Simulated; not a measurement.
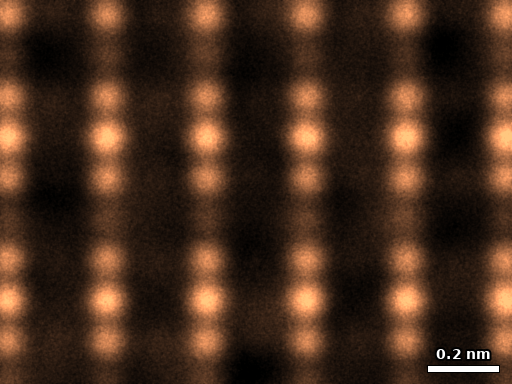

Dark-field STEM-like image of Ba2NiWO6 (Fm-3m, No. 225). Simulation: incoherent imaging, intensity Z^1.6 per atom, probe width 0.85 Å, thin sample. The probe carries 15 % of its weight in a tail 2.5 times as wide. Shot noise and the speckle of an amorphous layer were added. Model: coordinates from a relaxation with DFT, PAW plane waves, pbe+U.

```cif
data_structure
_symmetry_space_group_name_H-M 'P 1'
_symmetry_Int_Tables_number 1
_cell_length_a 8.1798
_cell_length_b 8.1798
_cell_length_c 8.1798
_cell_angle_alpha 90.000
_cell_angle_beta 90.000
_cell_angle_gamma 90.000
_cell_volume 547.31
loop_
_atom_site_label
_atom_site_type_symbol
_atom_site_fract_x
_atom_site_fract_y
_atom_site_fract_z
_atom_site_occupancy
Ba1 Ba 0.25000 0.75000 0.75000 1
Ba2 Ba 0.25000 0.25000 0.75000 1
W1 W 0.00000 0.00000 0.00000 1
Ni1 Ni 0.50000 0.00000 0.00000 1
O1 O 0.23743 0.00000 0.00000 1
O2 O 0.50000 0.73743 0.00000 1
O3 O 0.76257 0.00000 0.00000 1
O4 O 0.50000 0.26257 0.00000 1
O5 O 0.50000 0.00000 0.73743 1
O6 O 0.00000 0.00000 0.76257 1
Ba3 Ba 0.25000 0.25000 0.25000 1
Ba4 Ba 0.25000 0.75000 0.25000 1
W2 W 0.00000 0.50000 0.50000 1
Ni2 Ni 0.50000 0.50000 0.50000 1
O7 O 0.23743 0.50000 0.50000 1
O8 O 0.50000 0.23743 0.50000 1
O9 O 0.76257 0.50000 0.50000 1
O10 O 0.50000 0.76257 0.50000 1
O11 O 0.50000 0.50000 0.23743 1
O12 O 0.00000 0.50000 0.26257 1
Ba5 Ba 0.75000 0.75000 0.25000 1
Ba6 Ba 0.75000 0.25000 0.25000 1
W3 W 0.50000 0.00000 0.50000 1
Ni3 Ni 0.00000 0.00000 0.50000 1
O13 O 0.73743 0.00000 0.50000 1
O14 O 0.00000 0.73743 0.50000 1
O15 O 0.26257 0.00000 0.50000 1
O16 O 0.00000 0.26257 0.50000 1
O17 O 0.00000 0.00000 0.23743 1
O18 O 0.50000 0.00000 0.26257 1
Ba7 Ba 0.75000 0.25000 0.75000 1
Ba8 Ba 0.75000 0.75000 0.75000 1
W4 W 0.50000 0.50000 0.00000 1
Ni4 Ni 0.00000 0.50000 0.00000 1
O19 O 0.73743 0.50000 0.00000 1
O20 O 0.00000 0.23743 0.00000 1
O21 O 0.26257 0.50000 0.00000 1
O22 O 0.00000 0.76257 0.00000 1
O23 O 0.00000 0.50000 0.73743 1
O24 O 0.50000 0.50000 0.76257 1
```

Along which zone axis is the crystal seen: [210], [111], [221] or [211]? (Directions equivalent by symmetry count as one.)

[211]. The projected cells are 1.83 × 4.09 Å, 90° for [210]; 3.34 × 3.34 Å, 120° for [111]; 1.93 × 3.05 Å, 108° for [221]; 2.89 × 4.72 Å, 90° for [211], and the image repeats as the [211] one does.

Time and hardware: the run behind this (10 atoms in its input) took 61 s of wall time on 2 threads (processor not recorded). Launch command: `dft run input.yaml --threads 2 --pin off --max-ram 4096MiB --backend cpu --events-out ev --progress --plain --runs-dir out`. The program was a development build.
